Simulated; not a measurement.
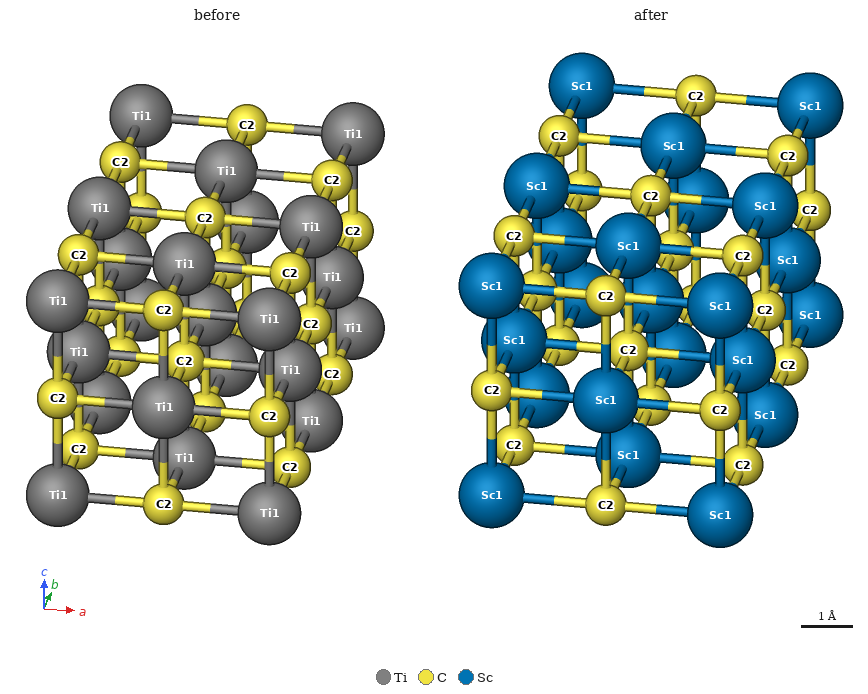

Left: crystalline TiC (set up in Fm-3m). Right: the same structure after one change, at the same scale. Style: ball-and-stick. Shown: the conventional cell (4 times the calculation's cell), repeated 1 × 2 × 1 with one cell outlined, from a free direction. Lengths and directions refer to the drawn axes.

Level of theory: DFT PBEsol, scalar-relativistic, plane waves, PAW. Set-up: plane-wave cutoff 420 eV; k-point mesh 16 × 16 × 16; occupations gaussian; smearing width 0.1 eV; no spin polarisation.

**What distinguishes the right structure from the left one?**

Every titanium atom is replaced by scandium, which gives ScC. Cell and atoms are relaxed again (to zero pressure within 0.1 GPa, forces under 0.01 eV/Å).

**What does the change do?**

The volume per atom goes from 9.89 to 12.43 Å³. The drawn cell changes as follows: a = b = c 4.293 → 4.632 Å (+7.9 %); the volume changes by +25.6 %. The space group stays Fm-3m (No. 225). It is metallic before and after.

Run times: of two of the runs behind this (PBEsol cell relaxation; inputs of 2 atoms), the shorter took 4.8 s of wall time and the longer 8.6 s, on one thread of Arm Neoverse V2 or Intel Xeon 6975P-C (Granite Rapids). The hosts were shared, so the times are rough. The program was a development build.
